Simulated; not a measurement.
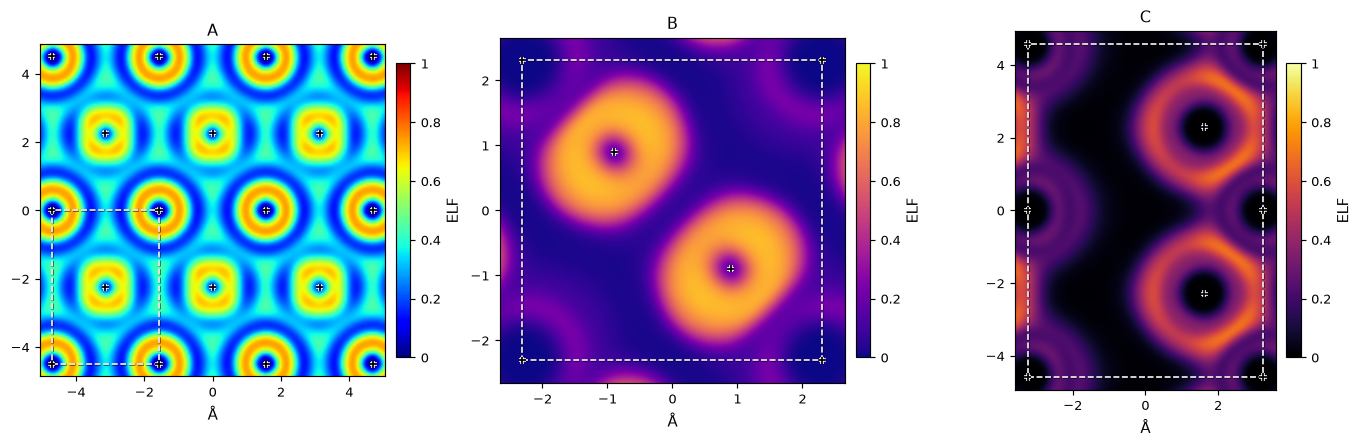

The ELF of 3 systems, each on a plane through atoms (crosses mark nuclei in the plane).

Computed with an electronic-structure code, DFT r2SCAN, scalar-relativistic, plane waves, PAW.

System 1: SnO₂, the (001) plane of the conventional cell. Space group P4₂/mnm; changed on purpose from its base cell (strain -0.0300 x Voigt [1, 1, 0, 0, 0, 0], atoms carried along); computed pressure about 14 GPa in this cell.

```
Sn O
1.0
     4.61741    0.00000    0.00000
     0.00000    4.61741    0.00000
     0.00000    0.00000    3.20057
Sn O
2 4
Cartesian
  0.0000 0.0000 0.0000
  2.3087 2.3087 1.6003
  1.4124 1.4124 0.0000
  0.8963 3.7211 1.6003
  3.2050 3.2050 0.0000
  3.7211 0.8963 1.6003
```

System 2: InSb, the (101) plane of the conventional cell. Space group F-43m.

```
CELL_PARAMETERS angstrom
6.47820 0.00000 0.00000
0.00000 0.00000 -6.47820
0.00000 6.47820 0.00000
ATOMIC_POSITIONS crystal
In 0.50000 0.50000 0.00000
In 0.00000 0.50000 0.50000
In 0.00000 0.00000 0.00000
In 0.50000 0.00000 0.50000
Sb 0.75000 0.75000 0.25000
Sb 0.25000 0.75000 0.75000
Sb 0.25000 0.25000 0.25000
Sb 0.75000 0.25000 0.75000
```

System 3: TaRu, the (101̄) plane of the conventional cell. Space group P4/mmm; changed on purpose from its base cell (strain -0.015 along x and y, +0.015 along z, atoms carried along); computed pressure about −4 GPa in this cell; computed without spin polarisation.

```
CELL_PARAMETERS angstrom
3.13919 0.00000 0.00000
0.00000 3.13919 0.00000
0.00000 0.00000 3.23481
ATOMIC_POSITIONS crystal
Ta 0.50000 0.50000 0.50000
Ru 0.00000 0.00000 0.00000
```

Question: Which map belongs to which system?

Answer: Panel A is system 3, TaRu: the plane holds Ta and Ru. Ta–Ru (2.75 Å): the ELF is about 0.30 at the midpoint; no localised pair shows between them. Panel B is system 1, SnO₂: the plane holds Sn and O. Sn–O (2.00 Å): the ELF peaks at about 0.80 in the valence shell of O, 0.6 Å from its nucleus, and is about 0.25 at the midpoint: no shared electron pair shows on this line. Panel C is system 2, InSb: the plane holds In and Sb. In–Sb (2.81 Å): the ELF peaks at about 0.70 between the atoms.

Timing: 3 timed runs behind this (r2SCAN single point; inputs of 2 to 6 atoms) needed 8.4 to 43 s of wall time each, on one thread of Arm Neoverse V1 or Intel Xeon 6975P-C (Granite Rapids). Launch command: `dft run input.yaml --threads 1 --pin off --max-ram 2560MiB --backend cpu --events-out ev --progress --plain --runs-dir out`. The hosts were shared with other jobs. The program was a development build.
